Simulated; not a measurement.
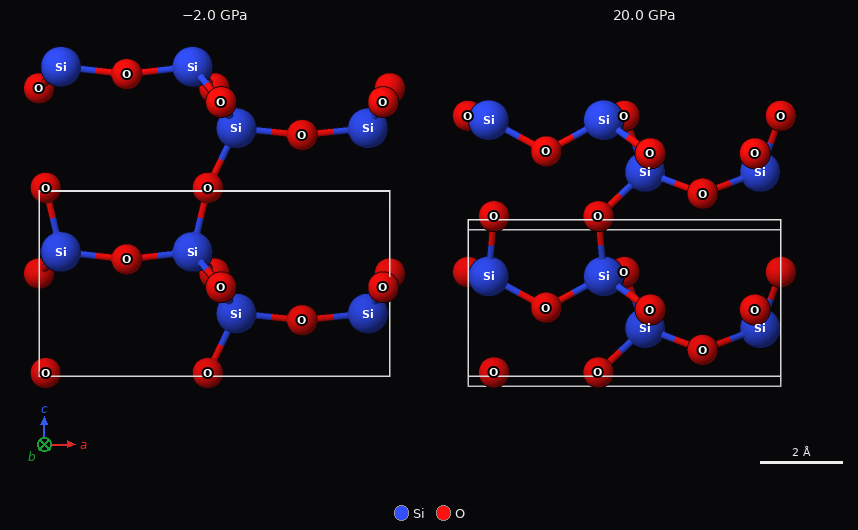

Solid SiO2 (set up in Ama2), relaxed (cell and atoms) at several target pressures. The picture shows the first and the last member. Style: ball-and-stick. Shown: the cell of the calculation, repeated 1 × 1 × 2 with one cell outlined, along the b axis.

Computed with an electronic-structure code: DFT PBE, scalar-relativistic, plane waves, PAW. Settings: plane-wave cutoff 420 eV; k-point mesh 4 × 6 × 6; occupations gaussian; smearing width 0.02 eV; no spin polarisation; cell and atoms relaxed; force threshold 0.008 eV/Å.

| pressure (GPa) | volume (Å³/atom) | a (Å) | b (Å) | band gap (eV) |
| --- | --- | --- | --- | --- |
| −2.0 | 17.091 | 8.601 | 5.251 | 5.38 |
| 0.0 | 15.714 | 8.393 | 5.114 | 5.62 |
| 2.0 | ? | ? | ? | ? |
| 5.0 | 13.474 | 8.064 | 4.869 | 6.02 |
| 10.0 | 12.216 | 7.882 | 4.727 | 6.21 |
| 20.0 | 10.799 | 7.668 | 4.579 | 6.19 |

Estimate the missing row from the others, and compare with the calculation.

Answer. Murnaghan's form V = V₀(1 + B′P/B₀)^(−1/B′), with V₀ = 15.714 Å³ from the row at zero pressure, fits the other rows with B₀ = 26.2 GPa and B′ = 3.30 (largest miss 0.078 Å³). At 2.0 GPa it gives 15.714 × (1 + 3.30 × 2.0/26.2)^(−1/3.30) = 14.680 Å³ per atom. The calculation gives 14.661 Å³/atom (a = 8.237 Å, b = 5.003 Å). The estimate is 0.019 Å³/atom too high. For the gap a parabola through the rows −2.0, 0.0, 5.0 gives 5.81 eV, and the calculation 5.81 eV (semilocal gaps, lower than measured ones as a rule). From the first member to the last: Si–Si 3.211 → 2.739 Å, Si–Si 3.217 → 2.772 Å, Si–Si 3.225 → 2.820 Å.

The whole series:

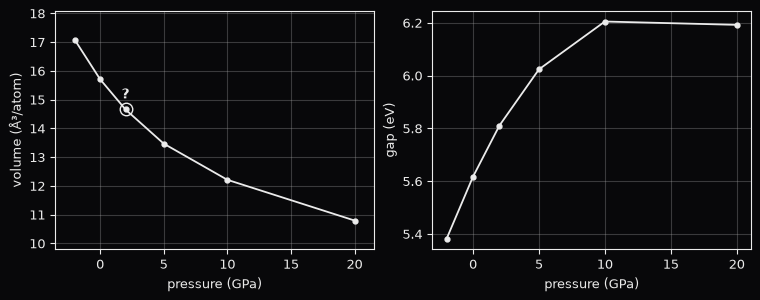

Whether another phase lies lower wasn't checked.

Time and hardware: 6 of the runs behind this (inputs of 12 atoms) took 87 s to 3.2 min of wall time each (median 2.1 min), on 2 threads of Arm Neoverse V1 or Arm Neoverse V2. For example: PBE cell relaxation, 3.2 min. Launch command: `dft run input.yaml --threads 2 --pin off --max-ram 5120MiB --backend cpu --events-out ev --progress --plain --runs-dir out`. The hosts were shared, and the program was a development build.
